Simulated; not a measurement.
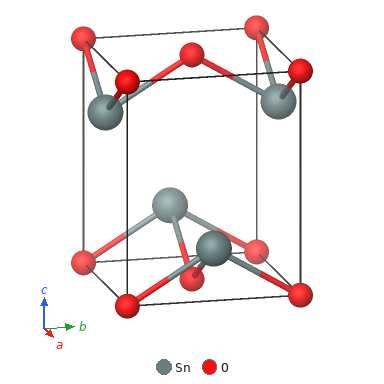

System: SnO, space group P4/nmm (No. 129). The picture shows the conventional cell.

The given structure:
```xyz
4
Lattice="3.8078 0.0000 0.0000 0.0000 3.8078 0.0000 0.0000 0.0000 4.9361" Properties=species:S:1:pos:R:3 pbc="T T T"
Sn    0.0000    1.9039    1.1471
Sn    1.9039    0.0000    3.7890
O     1.9039    1.9039    0.0000
O     0.0000    0.0000    0.0000
```

Method: volume, enthalpy and cell of a crystal along a series of hydrostatic pressures at zero temperature, keeping its symmetry; changes are against the given cell; the k mesh follows the cell and the gap; plane waves with PAW datasets, Γ-centred k mesh. Level: r2SCAN, no spin polarisation.

wave cutoff 500 eV; occupations Gaussian; k mesh at zero pressure 10×10×8; smearing width at zero pressure 0.01 eV.

The change of b equals the change of a.

Predict the volume change and change of a against applied pressure. The applied pressure takes the values −1, 0, 1, 4, 12, 25, 50, 90 GPa.

The volume change falls from 6.66 % at applied pressure −1 GPa to −40.65 % at 90 GPa. The change of a falls from 0.25 % at applied pressure −1 GPa to −11.53 % at 90 GPa.

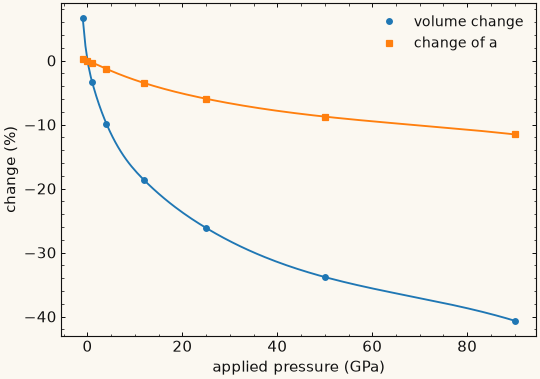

Note: a crossing between the sampled k points may be missed; far from the equilibrium volume; narrow smearing for a metal.

Cost: 8 timed runs behind this (inputs of 4 atoms) needed 2.1 to 5.7 min of wall time each (median 4.8 min), on one thread of Intel Xeon Platinum 8375C (Ice Lake) or Intel Xeon at 2.5 GHz (Skylake/Cascade Lake). Among them: r2SCAN cell relaxation, 2.1 min. Launch command: `dft run input.yaml --threads 1 --pin off --max-ram 2560MiB --backend cpu --events-out ev --progress --plain --runs-dir out`. The hosts were shared, and the program was a development build.
